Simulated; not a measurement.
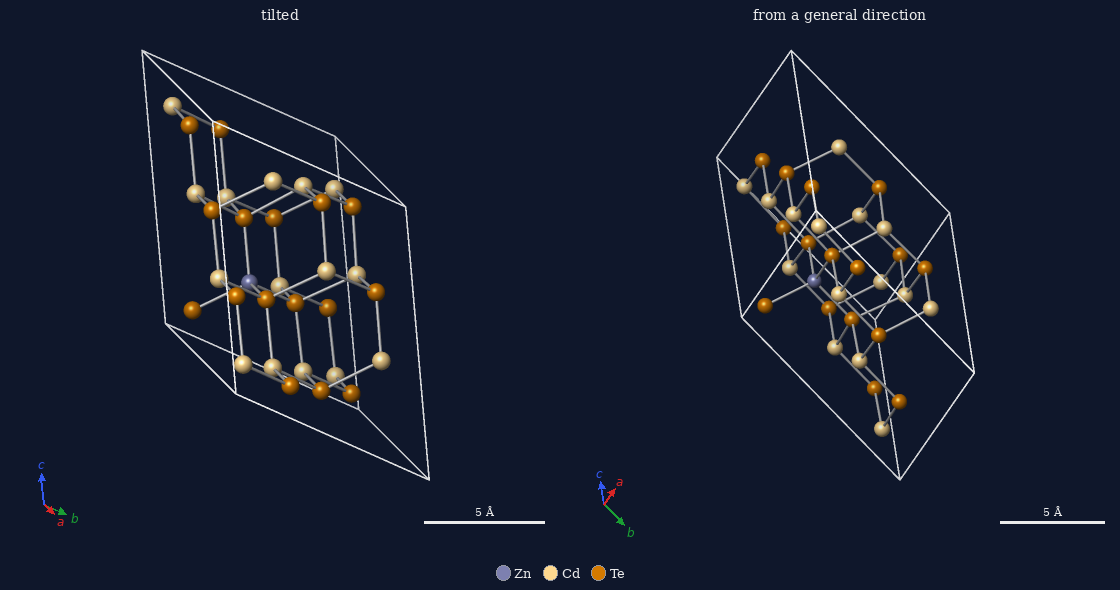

Structure drawing (ball-and-stick), viewed slightly off an axis and from a general direction. Lines trace the edges of the supercell. The host is CdTe, in a cell of 32 sites, and the cell is neutral.

Q: What imperfection does the supercell contain?

A: Zinc on a cadmium site (a substitutional impurity). It is bonded to four Te in a tetrahedral arrangement at about 2.7 Å.

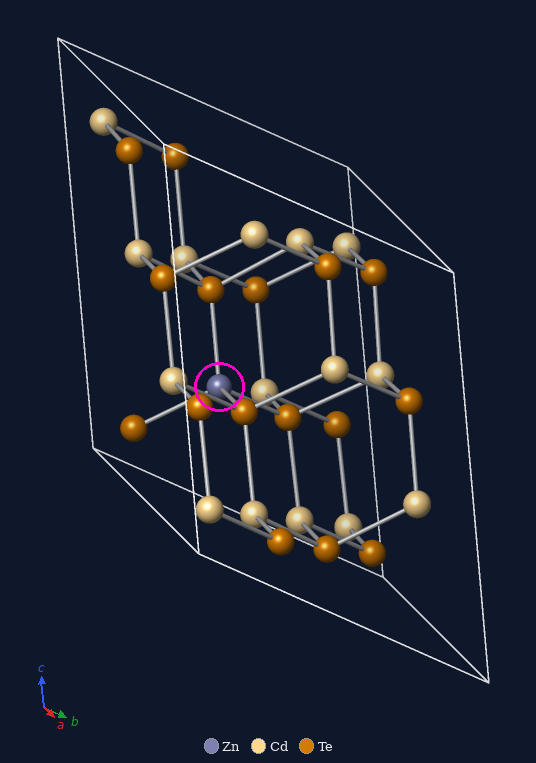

The same cell with a ring at the defect's site.

The atoms were relaxed in the host's cell with DFT PBE, scalar-relativistic, plane waves, PAW.

The PBE relaxation behind this (32 atoms in its input) needed 81 s of wall time on 8 threads of Arm Neoverse V1, with a peak memory of 3.7 GiB. The machine was shared with other jobs. The program was a development build.
